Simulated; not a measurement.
**Ga18TeN17 (cell charge +1, with a compensating background) (cell with a defect): density, localisation and related maps**

```
Ga Te N
1.0
    -4.77420    2.75639   -5.18520
     4.77420    2.75639   -5.18520
     0.00000   -5.51277   -5.18520
Ga Te N
18 1 17
Direct
  0.09543 0.09543 0.42876
  0.38462 0.05328 0.05759
  0.72426 0.38462 0.38661
  0.38462 0.72426 0.38661
  0.05328 0.38462 0.05759
  0.72426 0.05328 0.71795
  0.38733 0.38733 0.72066
  0.72185 0.72185 0.05519
  0.05328 0.72426 0.71795
  0.14250 0.74425 0.07758
  0.44350 0.77599 0.77683
  0.74425 0.14250 0.07758
  0.44350 0.44350 0.10933
  0.11240 0.11240 0.79148
  0.74425 0.74425 0.47584
  0.45815 0.11240 0.44574
  0.77599 0.44350 0.77683
  0.11240 0.45815 0.44574
  0.93896 0.93896 0.27230
  0.27043 0.92729 0.92637
  0.59304 0.27043 0.26062
  0.27043 0.59304 0.26062
  0.92729 0.27043 0.92637
  0.59304 0.92729 0.60376
  0.26048 0.26048 0.59381
  0.59545 0.59545 0.92878
  0.92729 0.59304 0.60376
  0.33525 0.98846 0.32180
  0.64379 0.98374 0.97712
  0.98846 0.33525 0.32180
  0.64379 0.64379 0.31708
  0.31662 0.31662 0.98432
  0.98846 0.98846 0.66859
  0.65099 0.31662 0.64995
  0.98374 0.64379 0.97712
  0.31662 0.65099 0.64995
```

These are results of DFT PBEsol, scalar-relativistic, plane waves, PAW, not measurements.

The density is the valence pseudo-density of a PAW calculation; it isn't the true density close to the nuclei.

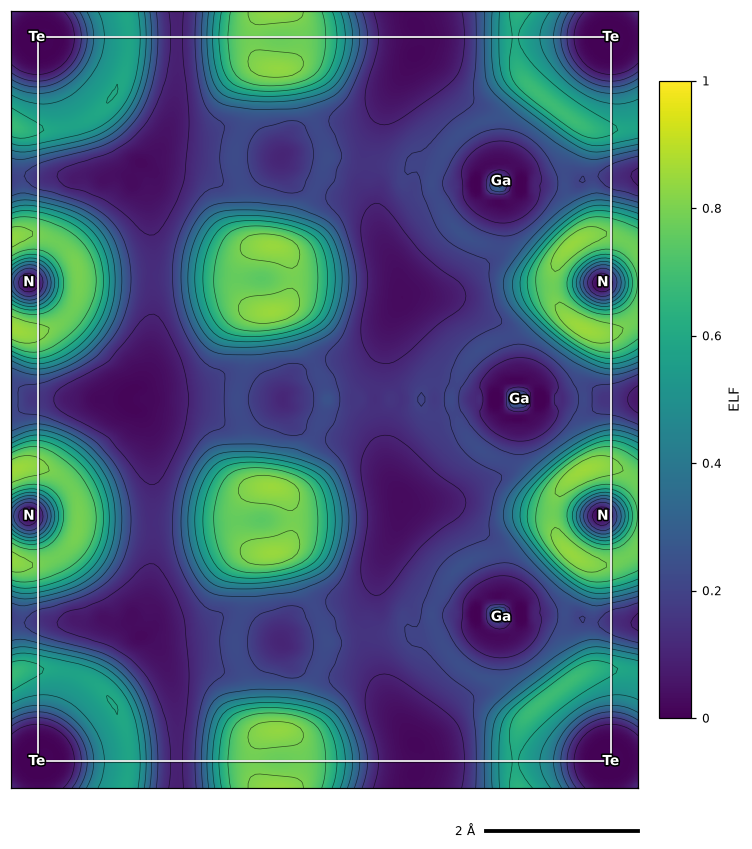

Figure 1. ELF on the (110) plane of the calculation cell.

**What do the fields say about this system?**

The plane passes through Ga, Te and N nuclei.
Atoms just off the plane (Ga, 0.6 Å away and N, 0.5 Å away) can leave unmarked features too.
Ga–N (1.90 Å): the ELF peaks at about 0.85 in the valence shell of N, 0.6 Å from its nucleus, and is about 0.50 at the midpoint.
Ga–Te (2.40 Å): the ELF peaks at about 0.70 between the atoms.

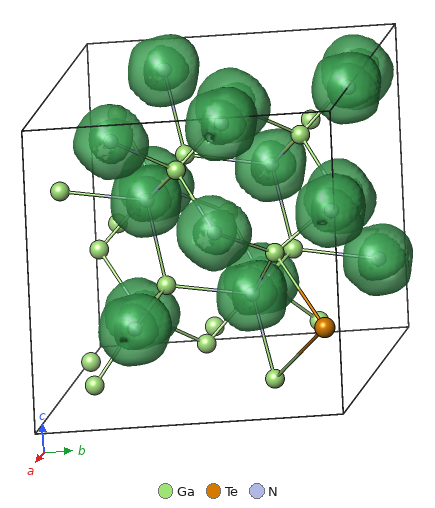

Figure 2. Isosurface of the electron localisation function at 0.75 (green), seen slightly off an axis. Only the valence region is drawn (cores and ρ < 0.01 e/Å³ removed). Sticks mark near contacts.

**Identify the bonds, lone pairs and shells in this picture.**

At this value the surface marks out 17 regions wrapped around N (the valence shell of each), counted in one cell of 36 atoms. Regions shared between cells count once.


Ga–N (1.89 Å): the ELF peaks at about 0.85 in the valence shell of N, 0.6 Å from its nucleus, and is about 0.50 at the midpoint.

**Does the calculation make it a metal, or give it a gap?**

It is gapped, with a Kohn–Sham gap of 2.8 eV at the computed k-points, an upper bound to the gap of this method.

Run time: the PBEsol relaxation behind this (36 atoms in its input) took 18 s (wall time) on 8 threads of AMD EPYC 9B14 (Zen 4), with a peak memory of 1.3 GiB. Command: `dft run input.yaml --threads 8 --pin off --max-ram 16384MiB --backend cpu --events-out ev --progress --plain --runs-dir out`. The host was shared, and the program was a development build.
